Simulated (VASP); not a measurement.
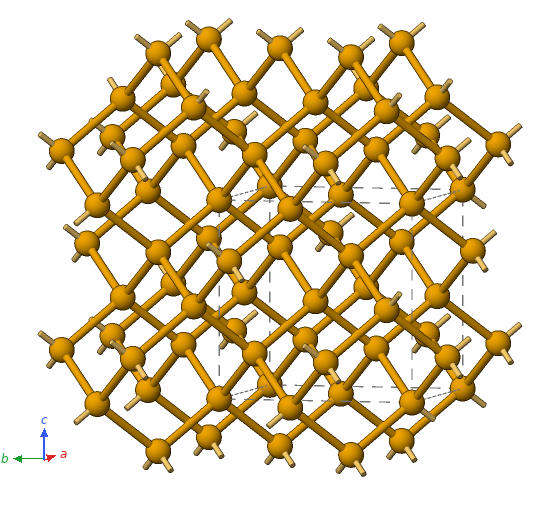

The picture shows a finite piece of the underlying net of a crystal structure, nodes on the atoms' positions. Nodes are coloured by topological kind. Edges to nodes outside the piece are drawn as stubs.

Question: Classify the net: periodicity, connectivity, name.

Answer: A uninodal 4-connected, three-periodic net. It is the dia net, known from diamond, zinc blende and cristobalite.

Question: Give point symbol and coordination sequence.

Answer: 6^6, sequence 4, 12, 24, 42.

Where the net comes from. System InAs (space group F-43m, No. 216); source of the atomic positions: the geometry relaxed with VASP 6.6.1, VASP Kohn-Sham DFT of a periodic cell, PBE0, VASP PAW PBE potentials, recommended. Bonds are taken as As–In below 3 Å. The graph is simplified in the usual way: terminal and isolated atoms are pruned, two-connected atoms become edges. In and As are 4-connected nodes.

Cost: the PBE0 cell relaxation behind this (2 atoms in its input) took 26 min (wall time) on one MPI rank of Intel Xeon Platinum 8488C (Sapphire Rapids). The command was `mpirun -np 1 vasp_std > vasp.out`. The host was shared with other jobs.
